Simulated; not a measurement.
## Electronic structure of CsBr in real space

```
Cs Br
1.0
     4.28600    4.28600    0.00000
    -4.28600    4.28600    0.00000
     0.00000    0.00000    4.28600
Cs Br
2 2
Cartesian
  -0.1414 4.1446 4.1860
  4.1446 4.1446 4.1860
  -2.1430 2.1430 2.1430
  2.1430 2.1430 2.1430
```

Space group Cm; changed on purpose from its base cell (atom 1 (Cs) moved by (-0.200, -0.100) A along [1 1 0] and z).

The calculation used DFT PBE, scalar-relativistic, plane waves, PAW.

The density is the valence pseudo-density of a PAW calculation; it isn't the true density close to the nuclei.

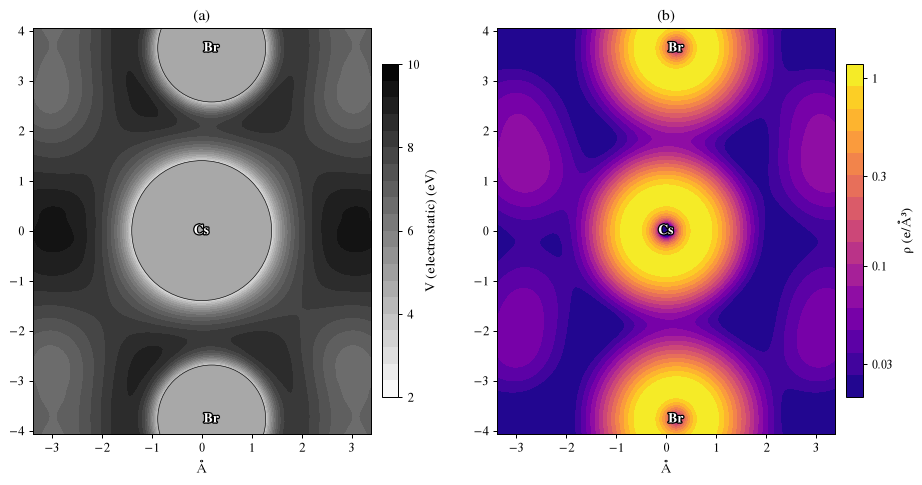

Figure 1. (a) electrostatic potential energy of an electron; (b) valence charge density (pseudo) on the (011) plane of the conventional cell. Grey discs cover the atomic cores in the potential map.

What does the map show?

Answer.
- Atoms in the plane: Cs and Br.
- Cs–Br (3.66 Å): ρ is about 0.07 e/Å³ halfway.
- Cs–Br (3.78 Å): ρ at the midpoint is about 0.06 e/Å³.
- Between the atoms the lowest density in this plane is 0.01 e/Å³.
- Outside the cores the potential energy rises away from the atoms and is highest about 2.1 Å from the nearest atoms; its zero is arbitrary.

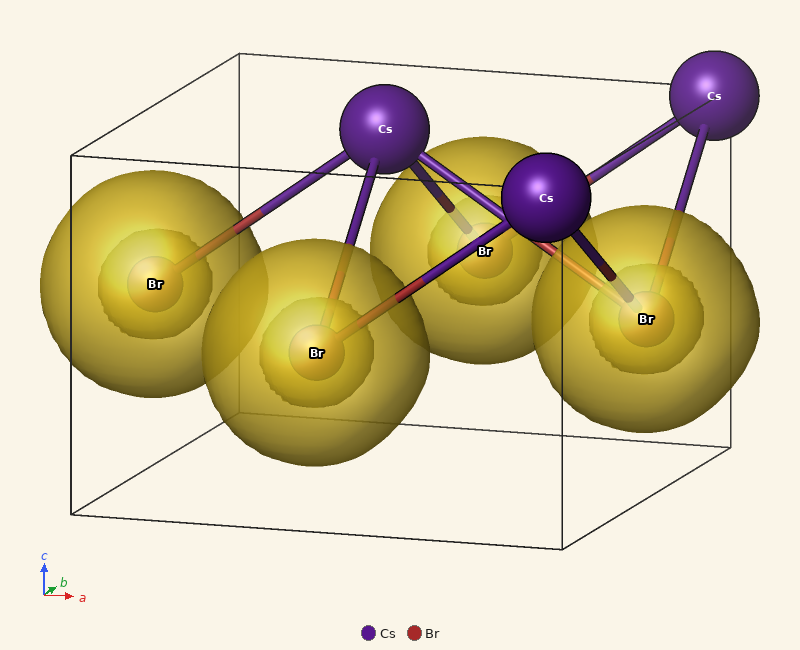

Figure 2. Isosurface of the electron localisation function at 0.75 (yellow), seen slightly off an axis. Core shells and regions of very low density are left out. Sticks mark near contacts.

Describe the localisation domains.

Answer. At this value the surface marks out two regions wrapped around Br (the valence shell of each), counted in one cell of 4 atoms. Regions shared between cells count once. Profiles from the grid: Cs–Br (3.49 Å): the ELF is about 0.10 at the midpoint; an ionic contact with no shared pair. Cs–Br (3.61 Å): the ELF is about 0.05 at the midpoint; an ionic contact with no shared pair.

Does the calculation give a band gap?

Answer. It is gapped, with a Kohn–Sham gap of 4.5 eV at the computed k-points (the band edges may lie off the mesh, which would make the gap smaller).

Timing: the PBE single point behind this (2 atoms in its input) took 8.8 s (wall time) on one thread of Arm Neoverse V1, with a peak memory of 0.38 GiB. Launch command: `dft run input.yaml --threads 1 --pin off --max-ram 2560MiB --backend cpu --events-out ev --progress --plain --runs-dir out`. The host was shared with other jobs. The program was a development build.
